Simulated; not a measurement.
System: Hf₈TeO₁₅ (cell with a defect).

```
CELL_PARAMETERS angstrom
-7.20861 0.00000 0.00000
0.00000 7.20861 0.00000
3.60430 -3.60430 -5.26397
ATOMIC_POSITIONS crystal
Hf 0.03798 0.95612 0.44295
Hf 0.01137 0.46364 0.52453
Hf 0.51779 0.96280 0.55496
Hf 0.52204 0.46685 0.47434
Hf 0.39225 0.93737 0.90135
Hf 0.50654 0.46188 0.97615
Hf 0.98383 0.95790 0.97065
Hf 0.05799 0.49433 0.03903
Te 0.68242 0.08149 0.37268
O 0.68230 0.39724 0.25031
O 0.18711 0.86425 0.24268
O 0.19517 0.55516 0.40299
O 0.82526 0.64552 0.12915
O 0.00515 0.15285 0.29288
O 0.43221 0.62741 0.26704
O 0.28102 0.17247 0.11459
O 0.13019 0.31984 0.76838
O 0.03681 0.83268 0.65863
O 0.48640 0.33217 0.64303
O 0.61750 0.82710 0.77249
O 0.84456 0.18196 0.87740
O 0.88516 0.59736 0.76395
O 0.37492 0.10062 0.74304
O 0.33282 0.65684 0.86713
```

These are results of DFT PBE, scalar-relativistic, plane waves, PAW, not measurements.

### What can the converged valence pseudo-density and electron localisation function tell about the bonding?

Hf–O (1.93 Å): the density is about 1.2 e/Å³ at the midpoint; the ELF peaks at about 0.80 in the valence shell of O, 0.6 Å from its nucleus, and drops to about 0.25 between the two atoms; no shared electron pair shows on this line.
Hf–Te (2.57 Å): ρ at the midpoint is about 0.59 e/Å³; the ELF is about 0.60 at the midpoint.
Hf–Hf (3.13 Å): ρ at the midpoint is about 0.22 e/Å³; the ELF is about 0.10 at the midpoint; no shared electron pair shows on this line.

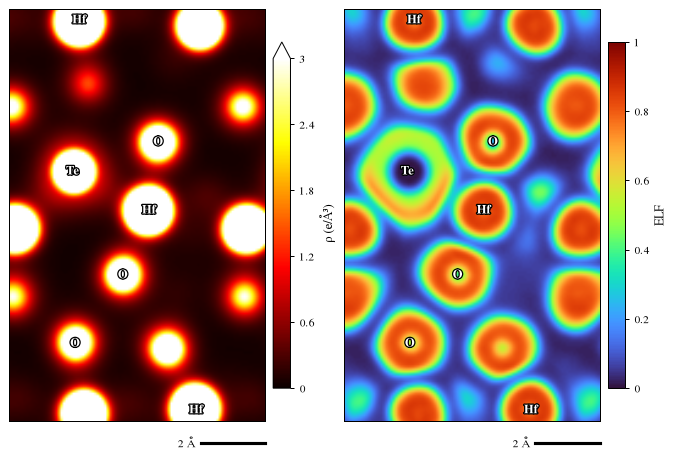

Computed valence pseudo-density and electron localisation function on the (011) plane of the calculation cell, in this order. Atoms just off the plane (Hf, 0.3 Å away and O, 0.3 Å away) can leave unmarked features too.

The density is the valence pseudo-density of a PAW calculation; it isn't the true density close to the nuclei.

The PBE relaxation behind this (24 atoms in its input) needed 3.7 min of wall time on 4 threads of Arm Neoverse V1, with a peak memory of 1.4 GiB. Command: `dft run input.yaml --threads 4 --pin off --max-ram 10240MiB --backend cpu --events-out ev --progress --plain --runs-dir out`. The host was shared, and the program was a development build.
